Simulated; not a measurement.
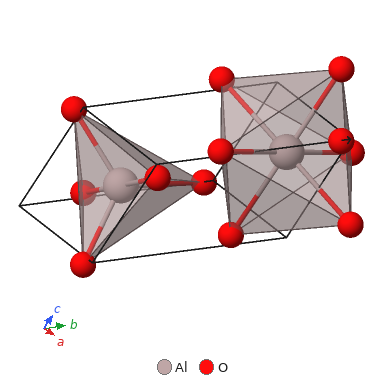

System: Al₂O₃, space group R3m (No. 160). The picture shows the cell.

Structure:
```xyz
5
Lattice="1.5008 0.8665 5.7667 -1.5008 0.8665 5.7667 0.0000 -1.7330 5.7667" Properties=species:S:1:pos:R:3 pbc="T T T"
Al    0.0000    0.0000   13.9623
Al    0.0000    0.0000    5.3066
O     0.0000    0.0000   16.8128
O     0.0000    0.0000    7.2293
O     0.0000    0.0000    3.3475
```

Computed with an electronic-structure code: deformation of a crystal at fixed volume, lengths along the axis scaled against those across it, fractional coordinates fixed, by plane-wave density functional theory with PAW datasets, free energies less that of the undisturbed cell, pressure positive in compression; scalar-relativistic. Level: PBE, no spin polarisation.

- wave cutoff: 420 eV
- k mesh: 12×12×12
- occupations: Gaussian
- smearing width: 0.05 eV
- k shift: (0, 0, 0) (mesh steps)
- start: as given
- path: axial
- axis direction: (0, 0, 1) (Cartesian unit vector)

What does the calculation give for the energy change and pressure against relative axial ratio? The relative axial ratio takes the values 0.80, 0.85, 0.92, 0.96, 1.00, 1.05, 1.10, 1.20, 1.30.

The energy change is 306 meV/atom at relative axial ratio 0.80 and 542 meV/atom at 1.30; the lowest computed point is at relative axial ratio 1.00 (0 meV/atom), in a single well. The pressure goes from 13.0 GPa at relative axial ratio 0.80 to 29.9 GPa at 1.30, not monotonically, with a low of 6.8 GPa at 0.92.

| axial ratio relative to the start | energy change (meV/atom) | pressure (GPa) |
| --- | --- | --- |
| 0.80 | 306 | 13.0 |
| 0.85 | 161 | 9.1 |
| 0.92 | 42 | 6.8 |
| 0.96 | 9 | 6.9 |
| 1.00 | 0 | 7.7 |
| 1.05 | 18 | 9.6 |
| 1.10 | 68 | 12.4 |
| 1.20 | 254 | 20.0 |
| 1.30 | 542 | 29.9 |

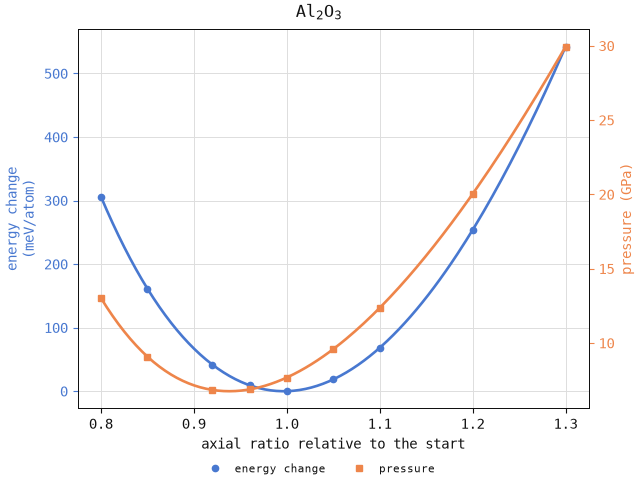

Keep in mind: reference crystal is not relaxed; the atomic fractions, and in a volume scan the shape, are frozen while scaling, which makes layered, chain and framework solids too stiff.

Cost: 9 of the runs behind this (PBE single point; inputs of 5 atoms) took 21 to 36 s of wall time each (median 22 s), on one thread of Intel Xeon at 2.5 GHz (Skylake/Cascade Lake). Launch command: `dft run input.yaml --threads 1 --pin off --max-ram 2560MiB --backend cpu --events-out ev --progress --plain --runs-dir out`. The hosts were shared, and the program was a development build.
